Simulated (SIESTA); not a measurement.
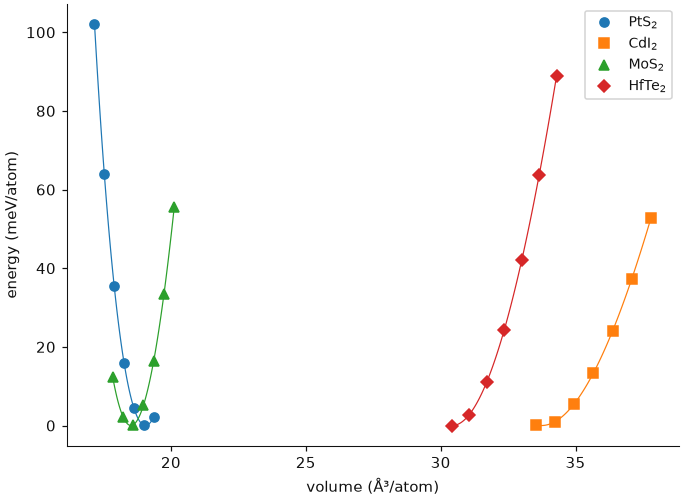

The plot gives the computed energy against volume, with one curve for each compound, for CdI₂, HfTe₂, MoS₂ and PtS₂ (all in space group P-3m1 (No. 164)).

Computed with SIESTA 5.4.2: DFT in numerical atomic orbitals with pseudopotentials, no spin polarisation; energies at scaled volumes of the given cell, shape and fractions fixed, counted from the fit's minimum, third-order Birch-Murnaghan fit. Level: LDA.

occupations Fermi–Dirac; smearing width 0.05 eV; potentials PseudoDojo 0.4 standard, converted to PSML, two zetas on semicore shells.

Settings that differ: PtS2: k mesh 9×9×5; CdI2: k mesh 7×7×4; MoS2: k mesh 9×9×4; HfTe2: k mesh 8×8×4.

Order the curves by fitted equilibrium volume, smallest first.

Answer. MoS₂ 18.518, PtS₂ 19.053, HfTe₂ 30.432, CdI₂ 33.738 Å³/atom.

Order the curves by fitted bulk modulus, smallest first.

Answer. CdI₂ 43.6, HfTe₂ 70.8, PtS₂ 143.7, MoS₂ 149.1 GPa.

Keep in mind: the fit and the printed pressures may not fully agree, or the minimum may lie near the end of the range (HfTe2); mulliken charges of long orbitals; short basis over semicore shells (PtS2, HfTe2); spin-orbit coupling left out, heavy elements (PtS2); the atomic fractions, and in a volume scan the shape, are frozen while scaling, which makes layered, chain and framework solids too stiff.

Timing: 4 timed runs behind this (LDA equation of state; inputs of 3 atoms) needed 1.9 to 10 min of wall time each, on one thread of various AMD EPYC, Arm Neoverse and Intel Xeon processors. The hosts were shared with other jobs, which can slow a run.
